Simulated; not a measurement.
A series of calculations on Al2Cu

## 1. Scan

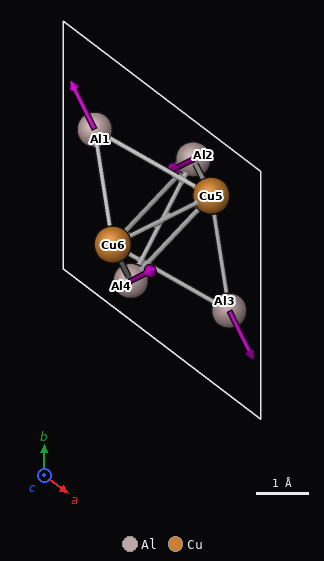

A crystal of Al₂Cu (I4/mcm): a normal mode at the zone centre is frozen in with the cell fixed, the amplitude being the largest displacement of an atom. The picture shows the reference cell. The purple arrows give the direction of positive displacement. The picture is a ball-and-stick view of the cell of the calculation, seen along the c axis.

The calculation used an electronic-structure code, DFT PBE, scalar-relativistic, plane waves, PAW. Settings: plane-wave cutoff 420 eV; k-point mesh 12 × 12 × 12; occupations gaussian; smearing width 0.15 eV; no spin polarisation. Energies (free energies at the smearing named) are counted from the relaxed crystal.

```xyz
6
Lattice="-3.0262 3.0262 2.4416 3.0262 -3.0262 2.4416 3.0262 3.0262 -2.4416" Properties=species:S:1:pos:R:3 pbc="T T T"
Al    3.9868    0.9606    0.0000
Al    2.0655    0.9606    2.4416
Al   -0.9606    2.0655    2.4416
Al    0.9606    2.0655    0.0000
Cu    0.0000    0.0000    3.6624
Cu    0.0000    0.0000    1.2208
```

> What energies does the calculation give (the amplitude: −0.3000, −0.2250, −0.1500, −0.0750, 0.0000, 0.0375, 0.0750, 0.1125, 0.1500, 0.1875, 0.2250, 0.2625, 0.3000 Å)?

```tsv
largest displacement (Å)	energy change (meV/cell)
−0.3000	1107
−0.2250	604
−0.1500	263
−0.0750	65
0.0000	0
0.0375	16
0.0750	65
0.1125	147
0.1500	263
0.1875	415
0.2250	604
0.2625	834
0.3000	1107
```

Points that are alike by symmetry were computed once.

The harmonic wavenumber of the mode is 240 cm⁻¹, a stable vibration. The lowest computed point lies at the amplitude 0.00 Å (0 meV/cell). The end points stand at 1107 meV/cell (−0.30 Å) and 1107 meV/cell (0.30 Å). The well is symmetric. At the highest point the shortest interatomic distance is 2.34 Å, against 2.44 Å in the reference. The distortion takes the space group from I4/mcm to Ibam.

## 2. Scan

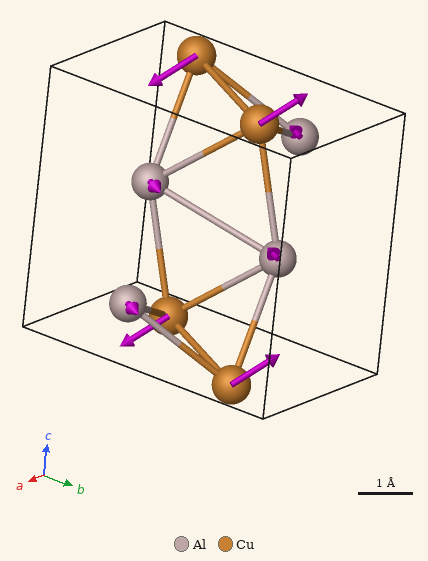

A scan of a crystal of Al₂Cu (I4/mcm): a normal mode at the zone centre (one arbitrary combination within a set of 2 degenerate modes) is frozen in with the cell fixed, the amplitude being the largest displacement of an atom. The picture shows the reference cell. The purple arrows give the direction of positive displacement. The picture is a ball-and-stick view of the cell of the calculation, seen slightly off an axis.

Computed with an electronic-structure code, DFT PBE, scalar-relativistic, plane waves, PAW. Set-up: plane-wave cutoff 420 eV; k-point mesh 12 × 12 × 12; occupations gaussian; smearing width 0.15 eV; no spin polarisation. Energies (free energies at the smearing named) are counted from the relaxed crystal.

```xyz
6
Lattice="-3.0262 3.0262 2.4416 3.0262 -3.0262 2.4416 3.0262 3.0262 -2.4416" Properties=species:S:1:pos:R:3 pbc="T T T"
Al    3.9868    0.9606    0.0000
Al    2.0655    0.9606    2.4416
Al   -0.9606    2.0655    2.4416
Al    0.9606    2.0655    0.0000
Cu    0.0000    0.0000    3.6624
Cu    0.0000    0.0000    1.2208
```

What energies does the calculation give (the amplitude: −0.120, −0.090, −0.060, −0.030, 0.000, 0.015, 0.030, 0.045, 0.060, 0.075, 0.090, 0.105, 0.120 Å)?

| largest displacement (Å) | energy change (meV/cell) |
| --- | --- |
| −0.120 | 71.2 |
| −0.090 | 40.0 |
| −0.060 | 17.7 |
| −0.030 | 4.4 |
| 0.000 | 0.0 |
| 0.015 | 1.1 |
| 0.030 | 4.4 |
| 0.045 | 10.0 |
| 0.060 | 17.7 |
| 0.075 | 27.7 |
| 0.090 | 40.0 |
| 0.105 | 54.5 |
| 0.120 | 71.2 |

Points that are alike by symmetry were computed once.

The harmonic wavenumber of the mode is 137 cm⁻¹, a stable vibration. Of the computed points the lowest is at the amplitude 0.00 Å, 0.0 meV/cell. At the ends of the scan the energy is 71.2 meV/cell (−0.12 Å) and 71.2 meV/cell (0.12 Å). The well is symmetric.

## 3. Softest mode

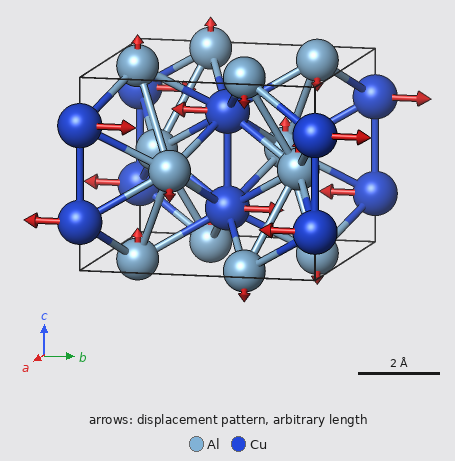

The lowest optical mode of solid Al2Cu, space group I4/mcm (No. 140), at the zone centre. The red arrows give the relative displacements of the atoms. Style: ball-and-stick. Shown: the conventional cell (2 times the calculation's cell), slightly off an axis. Lengths and directions refer to the drawn axes.

Computed with an electronic-structure code, DFT PBE, scalar-relativistic, plane waves, PAW. Set-up: plane-wave cutoff 420 eV; k-point mesh 12 × 12 × 12; occupations gaussian; smearing width 0.15 eV; no spin polarisation.

Is this crystal at a minimum with respect to the drawn distortion?

Answer. Yes: this softest mode has a real frequency, and so have all others here. That speaks for this wave vector alone: the rest of the zone wasn't checked in this run. This is the E_g mode (doubly degenerate; one member of the set is drawn) at 137 cm⁻¹, the lowest optical level, Raman-active by symmetry. Atoms of one kind move against one another, with no net shift of any sublattice; the kinetic energy is shared as Cu 90 %, Al 10 %.

Wall times, where recorded: PBE single point (17 runs, 6 atoms), 18 to 39 s each on 1 to 2 threads; PBE phonon run, 4.2 min on 2 threads. They ran on AMD EPYC 7R43 (Zen 3) or Arm Neoverse V2. Launch command of the longest: `dft run input.yaml --threads 2 --pin off --max-ram 5120MiB --backend cpu --events-out ev --progress --plain --runs-dir out`. This isn't a like-for-like benchmark. The hosts were shared, and the program was a development build.
